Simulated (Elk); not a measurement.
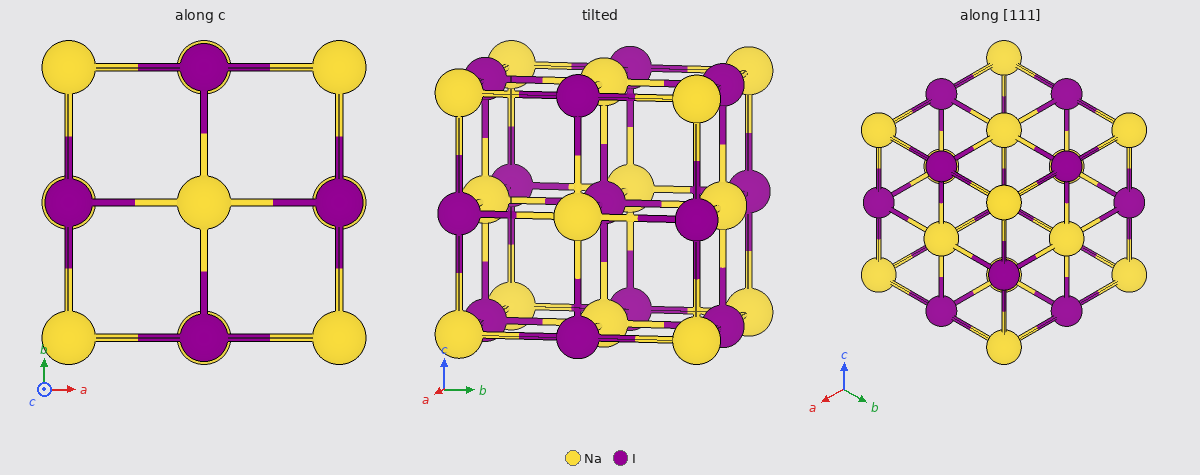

Ball-and-stick model, viewed along the c axis, slightly off an axis and along [111]. The edges of the conventional unit cell are marked.

**What is the chemical formula?**

NaI. The cell holds 4 Na, 4 I, counting shared atoms by their share.

**What space-group symmetry does the structure have?**

Fm-3m (No. 225), with Na on 4a and I on 4b.

**What extended units do the bonds make?**

The bonds build a three-dimensional framework.

Its origin is a structure as deposited in the Crystallography Open Database. Earlier steps of the study may have refined or changed the cell and positions. A calculation with Elk used it as input.

Run time: the Elk run behind this (2 atoms in its input) took 65 s of wall time on one thread (processor not recorded).
